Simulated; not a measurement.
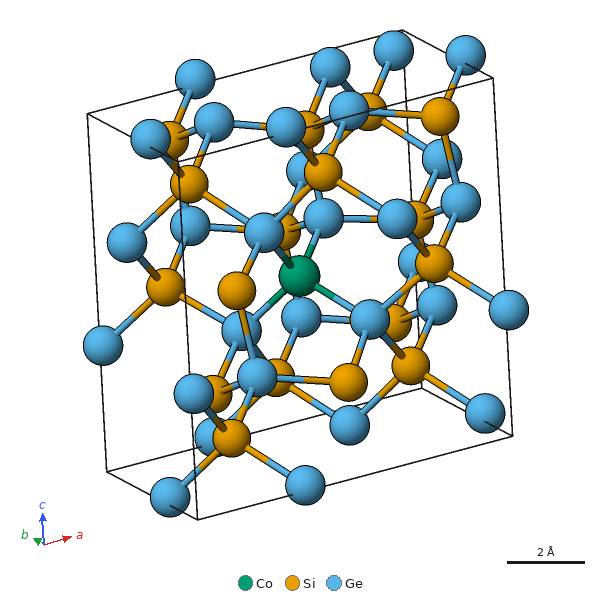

We look at a ball-and-stick model of the crystal slightly off an axis. One supercell is framed, with atoms on its boundary repeated. The host is SiGe, in a cell of 36 sites, and the cell carries a charge of -1.

Question: Identify the point defect.

Answer: Cobalt on a silicon site (a substitutional impurity). It is bonded to four Ge in a tetrahedral arrangement at about 2.3 Å.

Run with DFT PBE, scalar-relativistic, plane waves, PAW and these settings: a basis cut at 420 eV, k-mesh 2×2×2, Gaussian smearing of 0.02 eV, collinear spins.

Question: Does the calculation give a net moment?

Answer: No net moment.

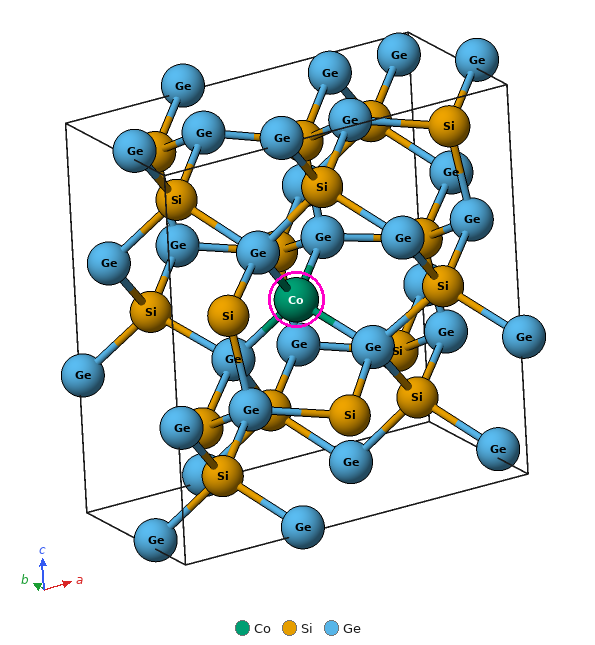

The same cell with a ring at the defect's site.

The atoms were relaxed in the host's cell with the program, DFT PBE, scalar-relativistic, plane waves, PAW.

Time and hardware: the PBE relaxation behind this (36 atoms in its input) took 2.2 min of wall time on 4 threads of Intel Xeon Platinum 8259CL (Skylake/Cascade Lake), with a peak memory of 3.4 GiB. The machine was shared with other jobs. The program was a development build.
